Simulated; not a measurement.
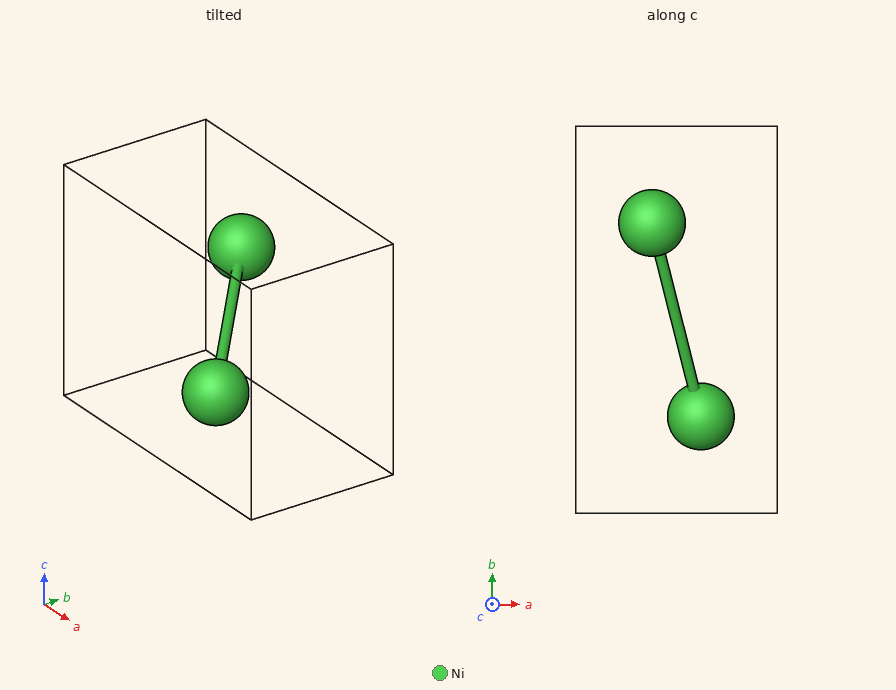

Ball-and-stick drawing of the structure, looking slightly off an axis and along the c axis. The parallelepiped is the conventional unit cell.

> How many atoms does the box hold, once sharing is allowed for?

2 (nickel), counting shared atoms by their share.

> Lattice type?

Primitive monoclinic.

> Which space group does it belong to?

P2_1/m (No. 11), with Ni on 2e.

> Does the bonding give isolated units, chains, sheets or a framework?

The bonds build a three-dimensional framework.

The structure was taken from a structure listed in the Materials Project. The cell was then strained or its atoms displaced on purpose. It was run through an electronic-structure code as a DFT input.

At this level of theory the cell isn't at rest (stretched, at -10 GPa), so its distances can differ from those at equilibrium, the more so the softer the solid.

Cost: the run behind this (2 atoms in its input) took 45 s on one thread (processor not recorded). The command was `dft run input.yaml --threads 1 --pin off --max-ram 3072MiB --backend cpu --events-out ev --progress --plain --runs-dir out`. The program was a development build.
